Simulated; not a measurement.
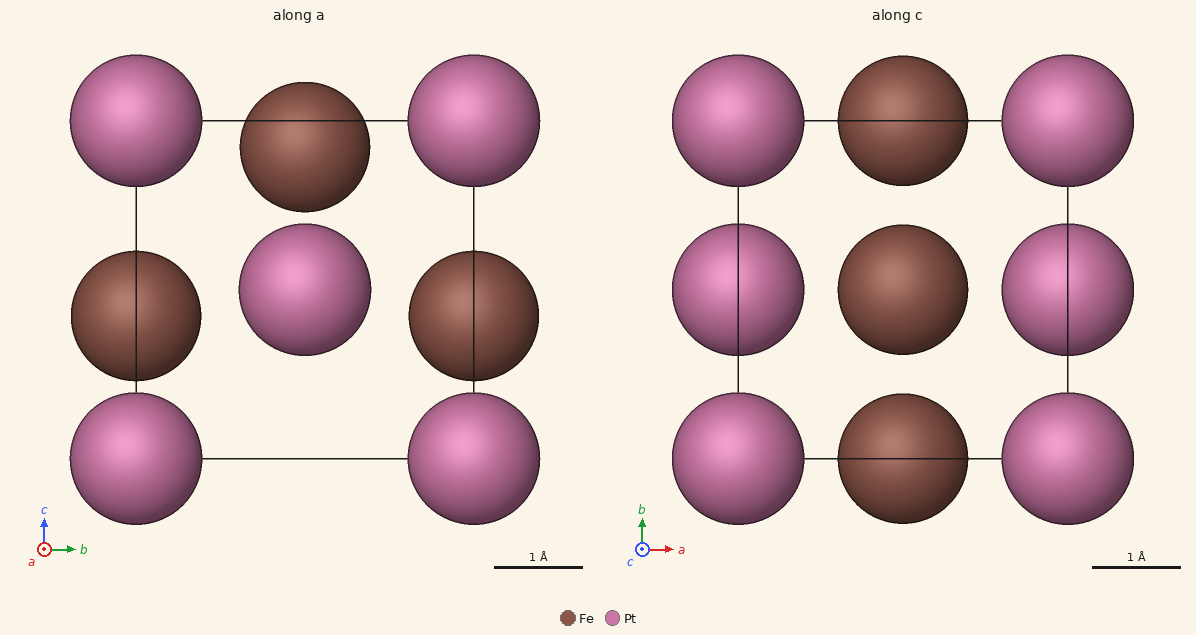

The figure gives a spheres-only picture of the atoms, viewed along the a axis and along the c axis. Thin lines show the conventional unit cell, with boundary atoms drawn in all their periodic places.

FePt, space group Amm2 (No. 38), a = 3.77 Å, b = 3.86 Å, c = 3.86 Å, α = 90.00°, β = 90.00°, γ = 90.00°.

Results below were computed with DFT PBE, scalar-relativistic, plane waves, PAW; the settings were a 420 eV plane-wave basis, k-points about 0.10 Å⁻¹ apart, Gaussian smearing of 0.15 eV, collinear spins. The state is ferromagnetic, in a cell of 2 atoms.

**Is the electronic structure metallic or gapped?**

No gap: in this calculation bands cross the Fermi level.

**State the hydrostatic pressure.**

The computed pressure is 4.5 GPa (compressed: it would expand). The stress isn't hydrostatic: its largest component is 7.7 GPa in size.

It goes back to a structure as deposited in the Crystallography Open Database. The cell was then strained or its atoms displaced on purpose. It was the input of a calculation with the program.

At this level of theory the cell isn't at rest (compressed, at 4 GPa and force components up to 0.9 eV/Å), so its distances can differ from those at equilibrium, the more so the softer the solid, and its magnetic state may change on relaxation.

A run of the PBE single point behind this (2 atoms in its input) took 2.3 min of wall time on one thread of Intel Xeon 6975P-C (Granite Rapids), with a peak memory of 1.6 GiB. Command: `dft run input.yaml --threads 1 --pin off --max-ram 2560MiB --backend cpu --events-out ev --progress --plain --runs-dir out`. The host was shared with other jobs. The program was a development build.
